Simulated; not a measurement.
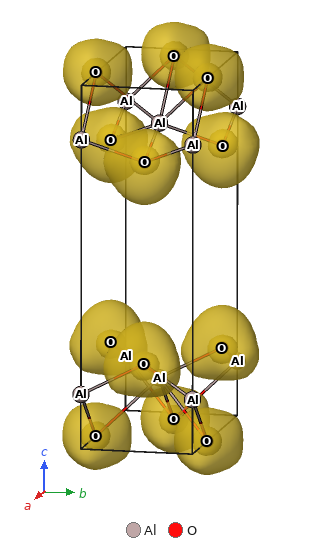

Al2O3. Isosurface of the ELF at 0.7 (yellow), seen slightly off an axis. Core shells and regions of very low density are left out. Sticks mark near contacts.

Space group Cm; a structure from a database of computed crystals, not necessarily the ambient phase; changed on purpose from its base cell (strain +0.0075 x Voigt [0, 0, 0, 1, 0, 0], atoms carried along).

Theory: DFT PBE+D3(BJ), scalar-relativistic, plane waves, PAW.

In a PAW calculation such maps are meaningful between the atoms, not at the nuclei.

**Where are the electrons localised?**

The ELF exceeds this value in four regions on O in which the atom's valence shell and bonds are merged and two regions wrapped around O (the valence shell of each), counted in one cell of 10 atoms. Any copies at cell faces, edges or corners count once.

Values along some short contacts:
Al–O (1.79 Å): the ELF peaks at about 0.85 in the valence shell of O, 0.7 Å from its nucleus, and is about 0.80 at the midpoint.

Time and hardware: the PBE+D3(BJ) single point behind this (5 atoms in its input) took 43 s of wall time on one thread of Intel Xeon at 2.5 GHz (Skylake/Cascade Lake), with a peak memory of 0.47 GiB. The host was shared, so the time is rough. The program was a development build.
